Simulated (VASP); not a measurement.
```cif
data_structure
_symmetry_space_group_name_H-M 'P 1'
_symmetry_Int_Tables_number 1
_cell_length_a 3.7786
_cell_length_b 3.7786
_cell_length_c 3.7786
_cell_angle_alpha 60.000
_cell_angle_beta 60.000
_cell_angle_gamma 60.000
_cell_volume 38.15
loop_
_atom_site_label
_atom_site_type_symbol
_atom_site_fract_x
_atom_site_fract_y
_atom_site_fract_z
_atom_site_occupancy
K1 K 0.00769 0.02447 0.99294 1
F1 F 0.50857 0.49771 0.48077 1
```

Space group P1; changed on purpose from its base cell (atoms moved at random by about 0.05 A); computed pressure about −3 GPa in this cell.

All numbers below come from VASP, Kohn-Sham DFT of a periodic cell, LDA, VASP PAW LDA potentials, recommended.

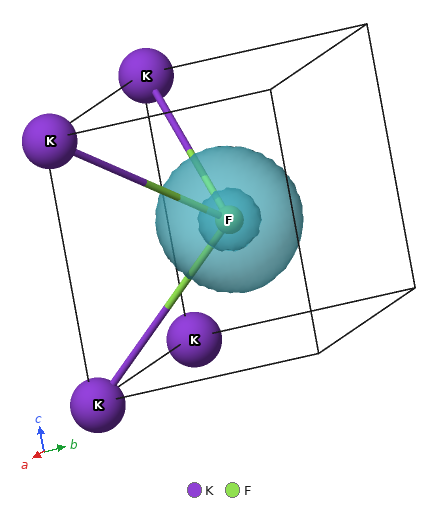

KF. Isosurface of the electron localisation function at 0.75 (cyan), seen slightly off an axis. Only the valence region is drawn (cores and ρ < 0.01 e/Å³ removed). Sticks mark near contacts.

Core electrons are frozen (PAW), and the valence fields are smoothed inside the atomic spheres.

Question: Describe the localisation domains.

Answer: The surface consists of one region wrapped around F (its valence shell), counted in one cell of 2 atoms. Regions shared between cells count once.

Values along some short contacts:
K–F (2.57 Å): the ELF is about 0.05 at the midpoint (a closed-shell, largely ionic contact). K–F (2.64 Å): the ELF is about 0.05 at the midpoint (a largely ionic contact).

Question: Does the calculation make it a metal, or give it a gap?

Answer: It is gapped, with a Kohn–Sham gap of 5.8 eV on the k-point mesh (the band edges may lie off the mesh, which would make the gap smaller).

Run time: the LDA single point behind this (2 atoms in its input) took 56 s (wall time) on one MPI rank of Intel Xeon Platinum 8559C (Emerald Rapids). Launch command: `mpirun -np 1 vasp_std > vasp.out`. The host was shared, so the time is rough.
